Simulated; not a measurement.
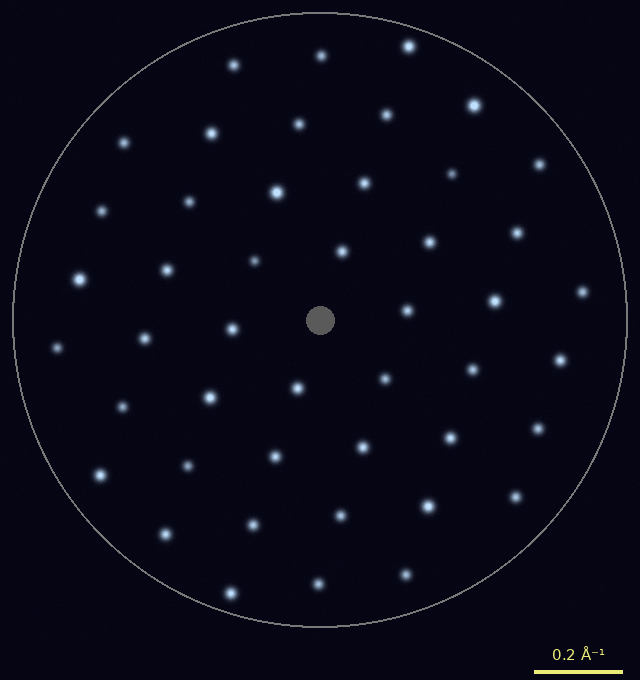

Simulated LEED pattern at 110 eV and normal incidence, from the upper face of a slab model. Spot positions follow from the surface net; brightness is a rough single-scattering estimate from the outer layers, good only for telling present from absent.

Find the real-space surface cell from the pattern.

Answer. The spots form a centred rectangular reciprocal net with shortest vectors 0.164 and 0.200 Å⁻¹ at 65.9°. The primitive real-space mesh has edges 5.47 and 6.70 Å at 65.9° (or its supplement) and area 33.5 Å².

The slab has composition Al10P9 (19 atoms a cell, 10.1 Å thick). Structure: the geometry relaxed in a fixed cell with the program, DFT PBEsol, scalar-relativistic, plane waves, PAW.

The PBEsol relaxation behind this (19 atoms in its input) took 9.8 min on 2 threads (processor not recorded). The program was a development build.
